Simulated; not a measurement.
One cell, run at 5 values of the smearing width.
- system: Co3W (Pm-3m, 4 atoms in the cell)
- method: DFT PBEsol, scalar-relativistic, plane waves, PAW; cutoff 420 eV, 12×12×12 k-mesh, collinear spins, Fermi–Dirac smearing
ΔE is the free energy less its value at the smallest setting, 0.02 eV.
Dashed lines or grey bands mark the tolerance: 1 meV/atom.
On logarithmic panels, open markers lie below the reference value and filled ones above.
Values: 0.5 eV, 0.3 eV, 0.1 eV, 0.05 eV and 0.02 eV.

### How do the results converge (to 1 meV/atom)?

The free energy at the last setting but one, 0.05 eV, is still more than 1 meV/atom from the smallest setting's value, so the scan doesn't show it converged. It is off by 430 meV/atom at 0.5 eV, 13 meV/atom at 0.1 eV and 2.5 meV/atom at 0.05 eV (always below it). The free energy falls with the width because it holds the −TS term of the fractional occupations. The moments change between the finer settings, so not all runs are in the same magnetic state.

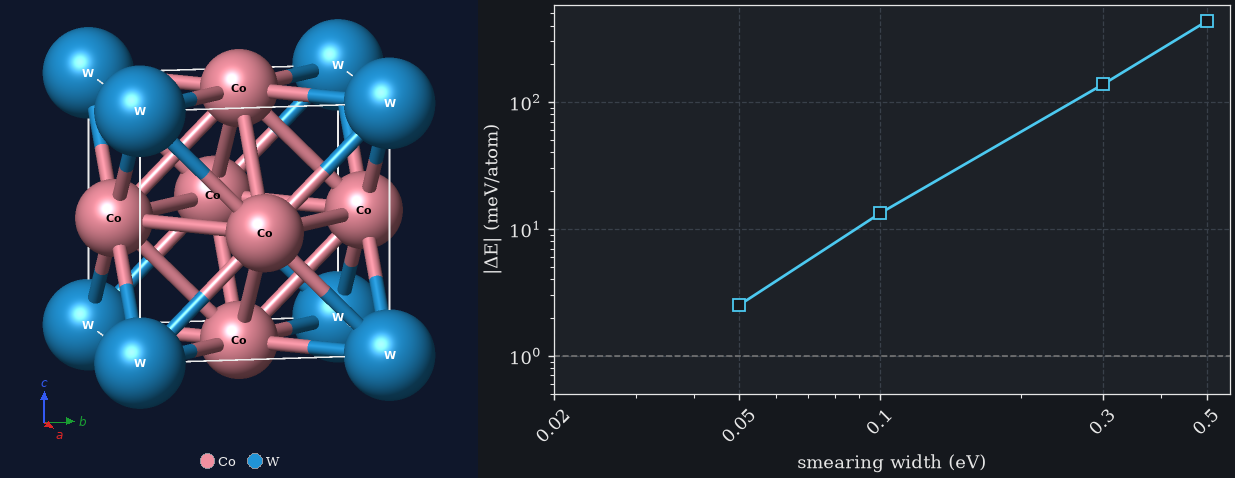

Beside the plot: the structure in its conventional cell.

Run times: 5 timed runs behind this (PBEsol single point; inputs of 4 atoms) needed 36 to 85 s of wall time each (median 43 s), on one thread of Intel Xeon Platinum 8259CL (Skylake/Cascade Lake). The hosts were shared, so the times are rough. The program was a development build.
